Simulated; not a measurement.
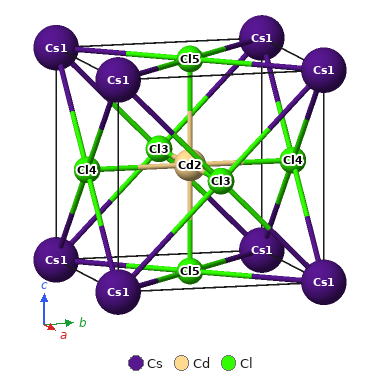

The system is CsCdCl₃ (Pm-3m, No. 221; 5 atoms in the cell); the picture shows the reference structure. The cell is strained homogeneously, by one strain along x and y and another along z, with fractional coordinates fixed (x, y and z along the cube axes). Coordinates scanned: (1) strain along x and y; (2) strain along z. The scan uses a 5 × 5 grid. Points are written as (first, second). All energies are given in meV/atom relative to the lowest grid point. The reference cell is the one listed in the database, not relaxed at this level. Method: DFT LDA, scalar-relativistic, plane waves, PAW. Settings: cutoff 420 eV, k-mesh 6×6×6, gaussian smearing 0.05 eV, no spin polarisation.

Its coordinates:

```xyz
5
Lattice="5.2000 0.0000 0.0000 0.0000 5.2000 0.0000 0.0000 0.0000 5.2000" Properties=species:S:1:pos:R:3 pbc="T T T"
Cs    0.0000    0.0000    0.0000
Cd    2.6000    2.6000    2.6000
Cl    0.0000    2.6000    2.6000
Cl    2.6000    0.0000    2.6000
Cl    2.6000    2.6000    0.0000
```

Range: strain along x and y from −3.0 to 3.0 %; strain along z from −3.0 to 3.0 %.

Predict the map.

The lowest grid point is at (−1.5 %, −1.5 %). It is the only kind of minimum in the scanned range. The highest grid point, (3.0 %, 3.0 %), lies 60.1 meV/atom above the lowest. The gap on the k-mesh is 1.6 eV at the lowest point and runs from 1.4 to 1.6 eV over the map.

```tsv
strain along z ↓, strain along x and y →	−3.0	−1.5	0.0	1.5	3.0
3.0	10.5	12.9	22.8	38.9	60.1
1.5	5.7	6.4	14.7	29.3	49.1
0.0	3.1	1.9	8.6	21.6	39.9
−1.5	3.0	0.0	4.8	16.1	32.9
−3.0	6.1	1.0	3.8	13.4	28.4
```

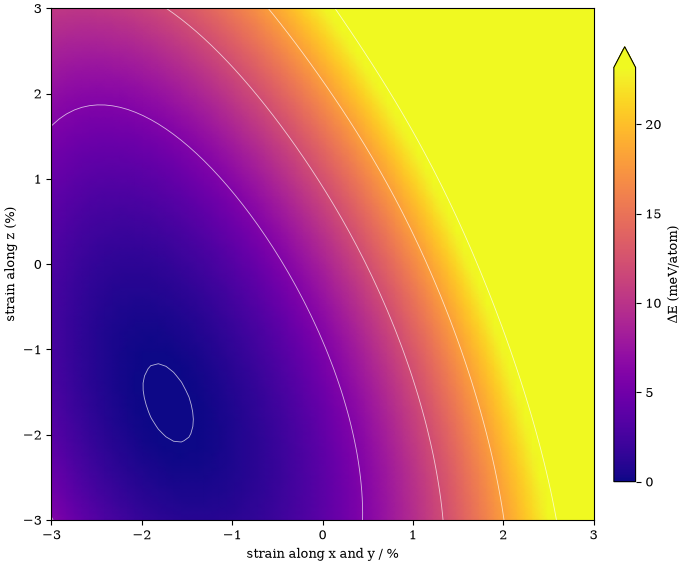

Drawn: a smooth colour map with a few white contour lines, one colour for all values above the top of the scale. Between grid points the surface is interpolated.
